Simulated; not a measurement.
HgTe

```
Hg Te
1.0
     4.65544    0.00000    0.00000
    -2.32772    4.03173    0.00000
     0.00000    0.00000   10.42319
Hg Te
3 3
Direct
  0.31614 0.31614 0.00000
  0.00000 0.68386 0.66667
  0.68386 0.00000 0.33333
  0.48557 0.48557 0.50000
  0.00000 0.51443 0.16667
  0.51443 0.00000 0.83333
```

Space group P3₁21; a structure from a database of computed crystals, not necessarily the ambient phase.

Level of theory: DFT PBEsol, scalar-relativistic, plane waves, PAW.

The density is the valence pseudo-density of a PAW calculation; it isn't the true density close to the nuclei.

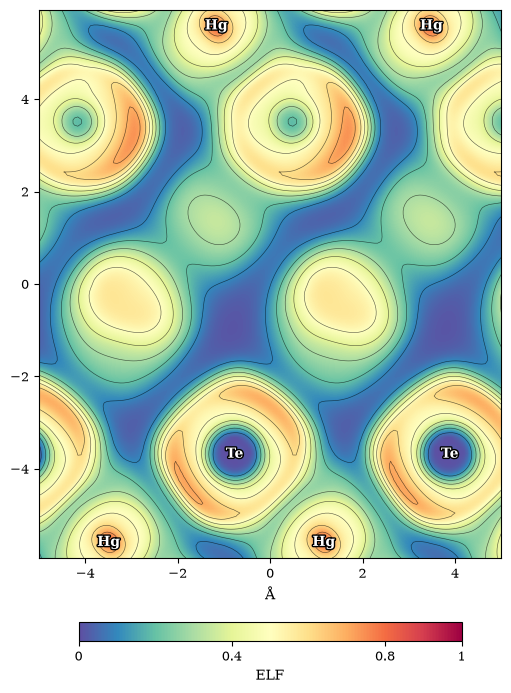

Figure 1. Electron localisation function on the (011̄) plane of the conventional cell.

What do the fields say about this system?

- The section cuts through Hg and Te sites.
- Atoms just off the plane (Te, 0.6 Å away) can leave unmarked features too.
- Hg–Te (2.72 Å): the ELF is about 0.50 at the midpoint and 0.30 at its lowest between the atoms (no shared electron pair shows on this line).
- The features right at Hg lie inside the PAW spheres, where the map follows smoothed inner orbitals and isn't to be read closely.

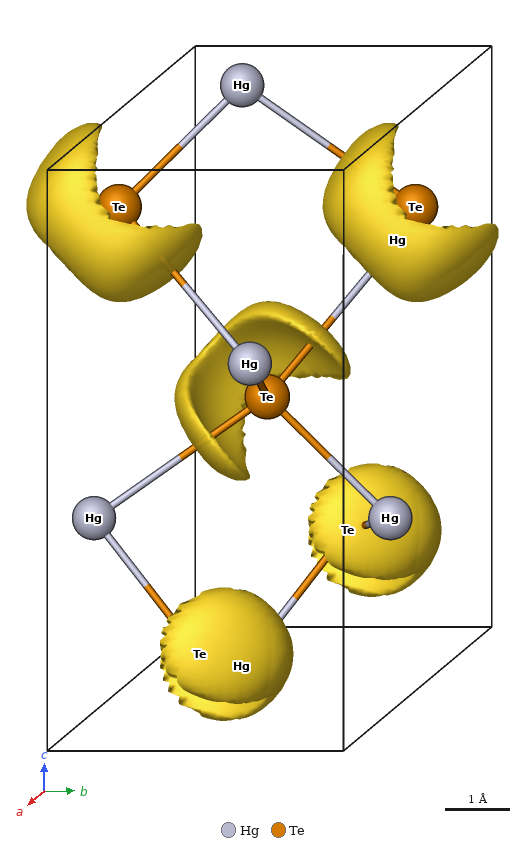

Figure 2. Isosurface of the electron localisation function at 0.65 (yellow), seen at an oblique angle. Core shells and regions of very low density are left out. Sticks mark near contacts.

Where are the electrons localised?

The ELF exceeds this value in three regions wrapped around Te (the valence shell of each), counted in one cell of 6 atoms. Any copies at cell faces, edges or corners count once.

Metal or insulator at this level of theory?

It is gapped, with a Kohn–Sham gap of 0.61 eV on the k-point mesh, an upper bound to the gap of this method.

Cost: the PBEsol single point behind this (6 atoms in its input) took 96 s of wall time on one thread of Arm Neoverse V1, with a peak memory of 0.95 GiB. The command was `dft run input.yaml --threads 1 --pin off --max-ram 2560MiB --backend cpu --events-out ev --progress --plain --runs-dir out`. The host was shared, so the time is rough. The program was a development build.
